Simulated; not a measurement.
**Geometry relaxation of WSe2 (part 2 of 2)**

Continued. System: WSe2 (6 atoms in the cell). Method: DFT r2SCAN, scalar-relativistic, plane waves, PAW, no spin polarisation; cutoff 500 eV, 12×12×2 k-mesh, Gaussian smearing of 0.02 eV. The structure derives from a Materials Project entry. It belongs to a series of runs on one base structure; here: equal strain along all axes, cell held, atoms relaxed: +1.0 %.

Geometry of the input (Å; fractional positions):
```
3.3483  0.0000  0.0000
-1.6741  2.8997  0.0000
0.0000  0.0000  13.8662
W  0.6667  0.3333  0.7500
W  0.3333  0.6667  0.2500
Se 0.3333  0.6667  0.8711
Se 0.6667  0.3333  0.3711
Se 0.3333  0.6667  0.6289
Se 0.6667  0.3333  0.1289
```

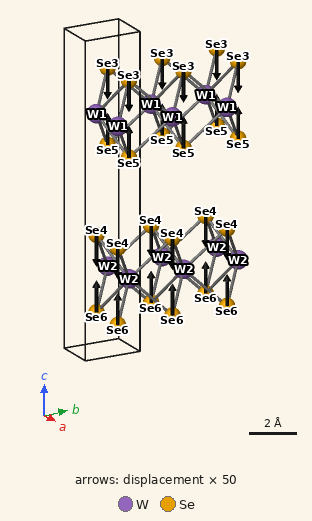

**Figure 1.** The starting structure with the displacements as black arrows, magnified 50 times (ball-and-stick view of the cell of the calculation, repeated 2 × 3 × 1, seen slightly off an axis). The largest moves, 0.028 Å, are those of Se3, Se4, Se5 and Se6. W stays in place. The lattice vectors keep their values. Distances before and after: W1–Se3 2.560 → 2.542 Å. The space group stays P6_3/mmc (No. 194). After 3 geometry steps the energy has fallen by 4.6 meV per atom. The largest force component goes from 0.49 to under 0.0001 eV/Å. The line search rejected the trial step at point 1 (counted from 0) and went back. (Atoms are counted from 1 in the order of the input.)

```
SCF converged after 2 iterations
Free energy (F): -42710.762191 eV
Harris-Foulkes:  -42710.762191 eV  (|F-HF|=2.92e-9)
Internal energy: -42710.762191 eV  (E = F + TS)
E sigma→0 (E₀):  -42710.762191 eV
Fermi energy:    11.602036 eV
--- Per-component energies (eV) ---
  E_band       = -1924.386281
  E_kinetic    = 1377.304205
  E_local      = -13081.863624  (includes V_loc(G=0)·N_el)
  E_nonlocal   = -2376.360588
  E_hartree    = 6246.623359
  E_xc         = -891.518000
  E_vxc        = -943.125507  (∫ρ·V_xc dr)
  E_paw        = -24887.612355  (= ΣΔE_a)
  E_vpaw       = 558.818629  (= ΣTr[D̂ρ^β])
  E_aug_tail   = -0.000960  (compensation charges beyond the density's cutoff)
  E_vtau       = 47.596197  (kinetic-family band-sum trace: ∫τ·v_τ [+ j·A + Jᵃ·Aᵃ] dr)
  E_ewald      = -9089.099249
  E_core_change = -8.234979  (= ΣΔE_core)
  E_smearing   = -0.000000  (= −TS)
  E_closure    = 0.000000  (closes the sum)
  Σ components = -42710.762191   (vs F -42710.762191, Δ=0.00e0)
--- Forces (eV/Å), atoms counted from 1 ---
  atom   1  W      0.00000000    -0.00000000     0.00000000
  atom   2  W      0.00000000     0.00000000     0.00000000
  atom   3  Se     0.00000000     0.00000000     0.00004603
  atom   4  Se    -0.00000000     0.00000000     0.00004603
  atom   5  Se     0.00000000    -0.00000000    -0.00004603
  atom   6  Se    -0.00000000     0.00000000    -0.00004603
  max |Σ_I F_I| component: 2.31e-18 eV/Å
--- Stress (GPa, compression-positive) ---
       -2.202202      -0.000000       0.000000
       -0.000000      -2.202202       0.000000
        0.000000       0.000000      -0.249640
  P = ⅓ Tr σ = -1.5513 GPa (-15.513 kbar)
--- Band table (eV; the first three rows and the last of 38) ---
  k-point 0: bands = ["-65.2421", "-65.2421", "-37.6612", "-37.6612", "-37.6612", "-37.6612", "-37.6605", "-37.6605", "-37.6605", "-37.6605", "-37.6279", "-37.6279", "-37.6279", "-37.6279", "-37.6264", "-37.6264", "-37.6264", "-37.6264", "-37.6130", "-37.6130", "-37.6102", "-37.6101", "-28.8442", "-28.8442", "-28.7693", "-28.7693", "-28.7693", "-28.7693", "-4.6243", "-4.5319", "-3.2901", "-3.1250", "4.1117", "4.7033", "7.8877", "8.0985", "8.0985", "8.1051", "8.1051", "9.2465", "9.2465", "9.2662", "9.2662", "9.4679", "10.2317", "10.9784", "13.7048", "13.7048", "13.7231", "13.7231", "13.8744", "13.8744", "13.9545", "13.9545", "15.6657", "16.3165"]
  k-point 1: bands = ["-65.2421", "-65.2421", "-37.6612", "-37.6612", "-37.6612", "-37.6612", "-37.6605", "-37.6605", "-37.6605", "-37.6605", "-37.6279", "-37.6279", "-37.6279", "-37.6279", "-37.6264", "-37.6264", "-37.6264", "-37.6264", "-37.6130", "-37.6130", "-37.6102", "-37.6102", "-28.8442", "-28.8442", "-28.7693", "-28.7693", "-28.7693", "-28.7693", "-4.5805", "-4.5805", "-3.2056", "-3.2056", "4.3782", "4.3782", "8.1018", "8.1018", "8.1018", "8.1018", "8.5574", "8.5574", "9.2563", "9.2563", "9.2563", "9.2563", "10.7523", "10.7523", "13.7114", "13.7114", "13.7114", "13.7114", "13.9170", "13.9170", "13.9170", "13.9170", "16.0036", "16.0036"]
  k-point 2: bands = ["-65.2415", "-65.2415", "-37.6612", "-37.6612", "-37.6610", "-37.6609", "-37.6605", "-37.6605", "-37.6602", "-37.6602", "-37.6280", "-37.6280", "-37.6279", "-37.6279", "-37.6266", "-37.6266", "-37.6265", "-37.6264", "-37.6129", "-37.6128", "-37.6101", "-37.6100", "-28.8412", "-28.8412", "-28.7836", "-28.7836", "-28.7726", "-28.7726", "-4.5218", "-4.4298", "-3.2393", "-3.0787", "4.2418", "4.8323", "7.7298", "7.7932", "7.8040", "8.1940", "8.2033", "8.6992", "9.0733", "9.0956", "9.2591", "9.7744", "10.2255", "10.8396", "13.4994", "13.5155", "13.5677", "13.6798", "13.7357", "13.8283", "13.8797", "13.9182", "16.2355", "16.8276"]
  k-point 37: bands = ["-65.2320", "-65.2320", "-37.6597", "-37.6597", "-37.6583", "-37.6583", "-37.6581", "-37.6581", "-37.6580", "-37.6580", "-37.6299", "-37.6299", "-37.6286", "-37.6286", "-37.6275", "-37.6275", "-37.6275", "-37.6275", "-37.6110", "-37.6110", "-37.6079", "-37.6079", "-28.9273", "-28.9273", "-28.9013", "-28.9013", "-28.7937", "-28.7937", "-2.3814", "-2.3814", "-2.1796", "-2.1796", "5.2367", "5.2367", "5.3159", "5.3159", "6.2608", "6.2608", "6.7255", "6.7255", "7.4124", "7.4124", "8.3288", "8.3288", "10.6969", "10.6969", "12.2264", "12.2264", "13.8226", "13.8226", "14.3340", "14.3340", "15.6618", "15.6618", "17.2977", "17.2977"]
--- Relaxed structure (4 steps of the walk, 3 accepted, 0 SCFs on fresh bases) ---
  F+E_penalty+E_count = -42710.76219063 eV   max|allowed force component| = 2.982e-5 eV/Å
  atoms:
    - { symbol: W, position: [0.6666666666666666, 0.33333333333333326, 0.75] }
    - { symbol: W, position: [0.33333333333333326, 0.6666666666666665, 0.24999999999999997] }
    - { symbol: Se, position: [0.33333333333333326, 0.6666666666666665, 0.8690408830507205] }
    - { symbol: Se, position: [0.6666666666666666, 0.33333333333333326, 0.36904088305072036] }
    - { symbol: Se, position: [0.33333333333333326, 0.6666666666666665, 0.6309591169492794] }
    - { symbol: Se, position: [0.6666666666666666, 0.33333333333333326, 0.13095911694927959] }
```

### Trajectory as extended XYZ (Å, eV, eV/Å), 4 frames, from step=1 to step=4
```
6
Lattice="3.3483 0.0000 0.0000 -1.6741 2.8997 0.0000 0.0000 0.0000 13.8662" Properties=species:S:1:pos:R:3:forces:R:3 step=1 energy=-42710.73464
W     1.6741    0.9666   10.3997    0.0000   0.0000   0.0000
W     0.0000    1.9331    3.4666    0.0000   0.0000   0.0000
Se    0.0000    1.9331   12.0782    0.0000   0.0000  -0.4880
Se    1.6741    0.9666    5.1451    0.0000   0.0000  -0.4880
Se    0.0000    1.9331    8.7211    0.0000   0.0000   0.4880
Se    1.6741    0.9666    1.7880    0.0000   0.0000   0.4880
6
Lattice="3.3483 0.0000 0.0000 -1.6741 2.8997 0.0000 0.0000 0.0000 13.8662" Properties=species:S:1:pos:R:3:forces:R:3 step=2 energy=-42710.68243 accepted=F
W     1.6741    0.9666   10.3997    0.0000   0.0000   0.0000
W     0.0000    1.9331    3.4666    0.0000   0.0000   0.0000
Se    0.0000    1.9331   12.0043    0.0000   0.0000   0.8848
Se    1.6741    0.9666    5.0712    0.0000   0.0000   0.8848
Se    0.0000    1.9331    8.7950    0.0000   0.0000  -0.8848
Se    1.6741    0.9666    1.8619    0.0000   0.0000  -0.8848
6
Lattice="3.3483 0.0000 0.0000 -1.6741 2.8997 0.0000 0.0000 0.0000 13.8662" Properties=species:S:1:pos:R:3:forces:R:3 step=3 energy=-42710.76216
W     1.6741    0.9666   10.3997    0.0000   0.0000   0.0000
W     0.0000    1.9331    3.4666    0.0000   0.0000   0.0000
Se    0.0000    1.9331   12.0494    0.0000   0.0000   0.0167
Se    1.6741    0.9666    5.1163    0.0000   0.0000   0.0167
Se    0.0000    1.9331    8.7499    0.0000   0.0000  -0.0167
Se    1.6741    0.9666    1.8168    0.0000   0.0000  -0.0167
6
Lattice="3.3483 0.0000 0.0000 -1.6741 2.8997 0.0000 0.0000 0.0000 13.8662" Properties=species:S:1:pos:R:3:forces:R:3 step=4 energy=-42710.76219
W     1.6741    0.9666   10.3997    0.0000   0.0000   0.0000
W     0.0000    1.9331    3.4666    0.0000   0.0000   0.0000
Se    0.0000    1.9331   12.0503    0.0000   0.0000   0.0000
Se    1.6741    0.9666    5.1172    0.0000   0.0000   0.0000
Se    0.0000    1.9331    8.7490    0.0000   0.0000   0.0000
Se    1.6741    0.9666    1.8159    0.0000   0.0000   0.0000
```

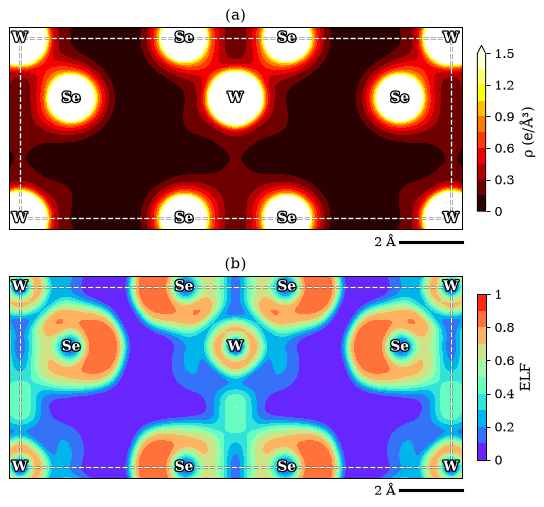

**Figure 2.** (a) valence pseudo-density; (b) electron localisation function on the (110) plane of the conventional cell. The section cuts through W and Se sites. W–Se (2.54 Å): the density is about 0.55 e/Å³ at the midpoint; the ELF is about 0.55 at the midpoint. Away from the nuclei the density in this plane falls to 0.009 e/Å³ at its lowest. The strong features right at W lie inside the PAW spheres (semicore, d or f shells) and say nothing about bonding. The plotted fields are those of the smooth pseudo-waves, so they aren't physical inside the PAW spheres.

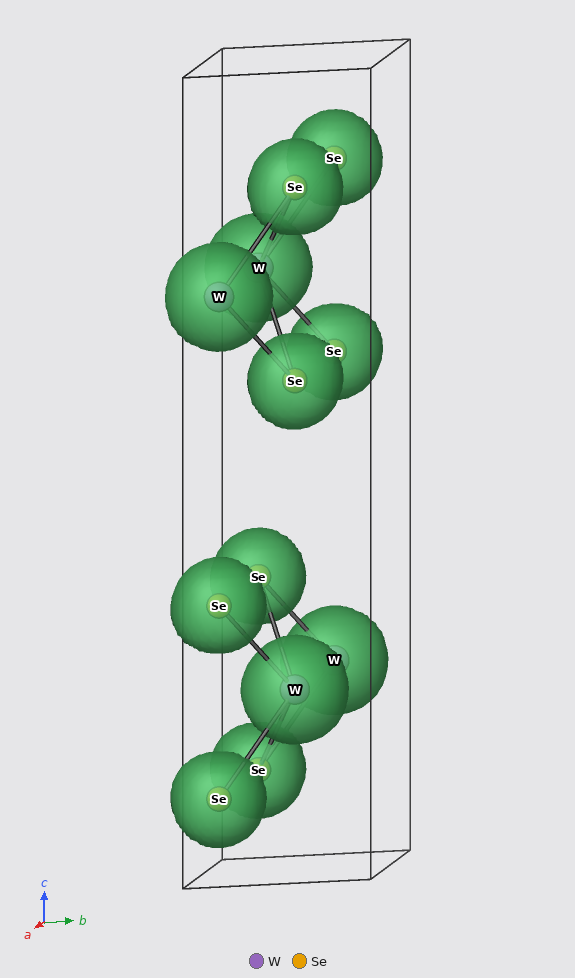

**Figure 3.** Isosurface of the valence charge density (pseudo) at 1 e/Å³ (green), seen slightly off an axis. Sticks mark near contacts. The outline is the cell set on symmetry axes. At this value the density breaks into separate islands; it holds about 70 % of the electrons treated as valence (semicore included). It is pinched off along the W–Se (2.54 Å) contacts. On the grid the lowest density along these lines, outside the cores, is 0.55 e/Å³ (W–Se, 2.54 Å).

The r2SCAN relaxation behind this (6 atoms in its input) took 80 s on one thread of Intel Xeon 6975P-C (Granite Rapids), with a peak memory of 0.99 GiB. Command: `dft run input.yaml --threads 1 --pin off --max-ram 2560MiB --backend cpu --events-out ev --progress --plain --runs-dir out`. The host was shared, so the time is rough. The program was a development build.
